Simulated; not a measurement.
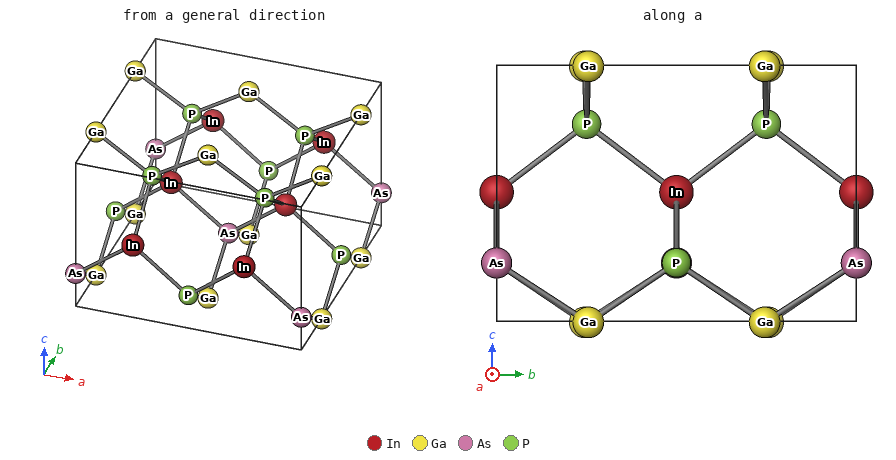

Figure: ball-and-stick view from a general direction and along the a axis. The conventional unit cell is drawn as a box.

Size of the cell: a = 8.04 Å, b = 8.07 Å, c = 5.74 Å, α = 90.00°, β = 90.00°, γ = 90.00°.

Bonds shown: As–Ga up to 3.09 Å, As–In up to 3.25 Å, Ga–P up to 2.98 Å, In–P up to 3.19 Å (cut-off distances).

### What composition does the cell have?

In₂Ga₂AsP₃. The cell holds 4 In, 4 Ga, 2 As, 6 P, counting shared atoms by their share.

### Give the coordination environment of As.

Each As has two In and two Ga in a tetrahedral arrangement (about 2.6 Å to In, 2.5 Å to Ga).

### To which atoms is each P bonded?

Each P has two In and two Ga in a distorted tetrahedral arrangement (about 2.5 Å to In, 2.4 Å to Ga).

The model was built from a structure listed in the Materials Project, with elements exchanged, so it need not be a known form of the compound. Earlier steps of the study may have refined or changed the cell and positions. It was set up as input for a calculation with the program.

Timing: the run behind this (8 atoms in its input, 3 SCF iterations) was stopped at its time limit after 2.5 min of wall time on one thread of Arm Neoverse V1, with a peak memory of 0.62 GiB. The host was shared with other jobs. The program was a development build.
